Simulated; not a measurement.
A periodic structure is given below.

```yaml
crystal:
  lattice:
    - [5.55927, 0.00000, 0.00000]
    - [0.00000, 7.87265, 0.00000]
    - [0.00000, 0.00000, 5.55927]
  atoms:
    - { symbol: Pt, position: [0.50000, 0.00000, 0.00000] }
    - { symbol: Pt, position: [0.50000, 0.50000, 0.50000] }
    - { symbol: Pt, position: [0.50000, 0.00000, 0.50000] }
    - { symbol: Pd, position: [0.50000, 0.50000, 0.00000] }
    - { symbol: Pt, position: [0.75000, 0.25000, 0.75000] }
    - { symbol: Pt, position: [0.25000, 0.25000, 0.25000] }
    - { symbol: Rh, position: [0.25000, 0.25000, 0.75000] }
    - { symbol: Rh, position: [0.75000, 0.25000, 0.25000] }
    - { symbol: Pt, position: [0.00000, 0.50000, 0.00000] }
    - { symbol: Pt, position: [0.00000, 0.00000, 0.50000] }
    - { symbol: Pt, position: [0.00000, 0.50000, 0.50000] }
    - { symbol: Pd, position: [0.00000, 0.00000, 0.00000] }
    - { symbol: Pt, position: [0.25000, 0.75000, 0.75000] }
    - { symbol: Pt, position: [0.75000, 0.75000, 0.25000] }
    - { symbol: Rh, position: [0.75000, 0.75000, 0.75000] }
    - { symbol: Rh, position: [0.25000, 0.75000, 0.25000] }
```

**Give a crystallographic description of this input.**

The material is PdPt₅Rh₂. Its lattice is base-centred orthorhombic, its space group C222 (No. 21). Counting shared atoms by their share gives 2 Pd, 10 Pt, 4 Rh, or 16 atoms. Pd bonds to eight Pt and four Rh in a cuboctahedral arrangement (2.78 Å to Pt, 2.78 Å to Rh). Rh is coordinated by ten Pt and two Pd in a cuboctahedral arrangement (2.78 Å to Pt, 2.78 Å to Pd). Counting contacts within bonding distance, the coordination numbers are Pt 12. The bonds build a three-dimensional framework.

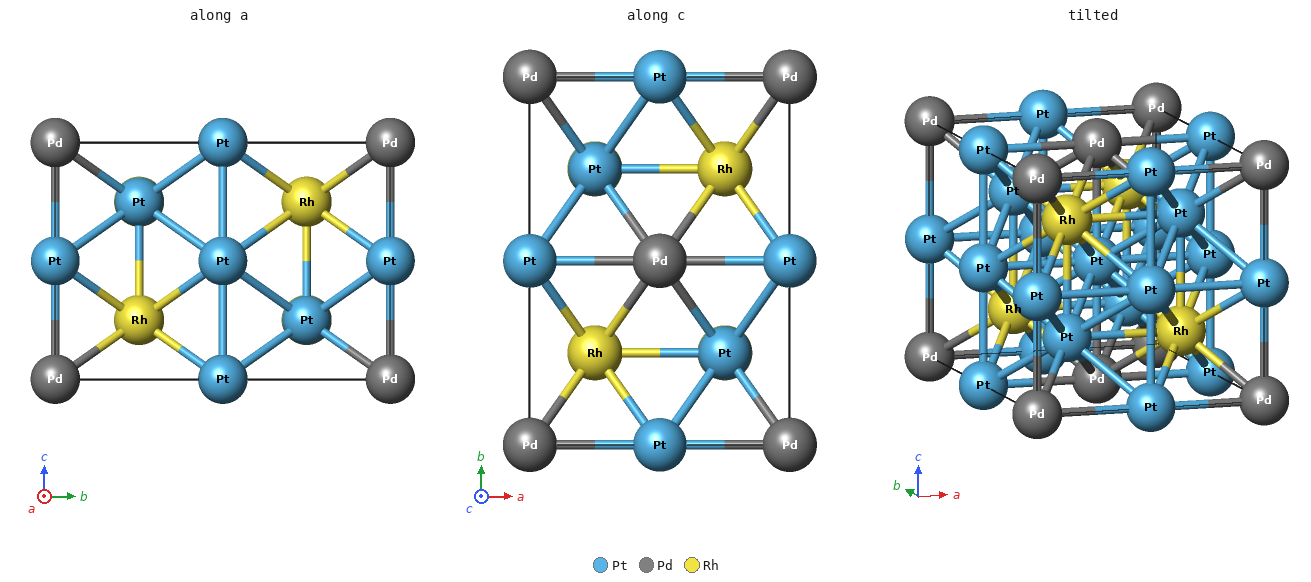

Ball-and-stick drawing of the structure, looking along the a axis, along the c axis and slightly off an axis. The frame is the conventional unit cell; atoms at its boundary are shown with their periodic copies. Colours: palladium grey, platinum blue, rhodium yellow.

It derives from a structure listed in the Materials Project, with elements exchanged, so it need not be a known form of the compound. Earlier steps of the study may have refined or changed the cell and positions. It was set up as input for a calculation with the program.

Timing: the PBE cell relaxation behind this (8 atoms in its input) was stopped at its time limit after 5.5 min of wall time on one thread (processor not recorded). The program was a development build.
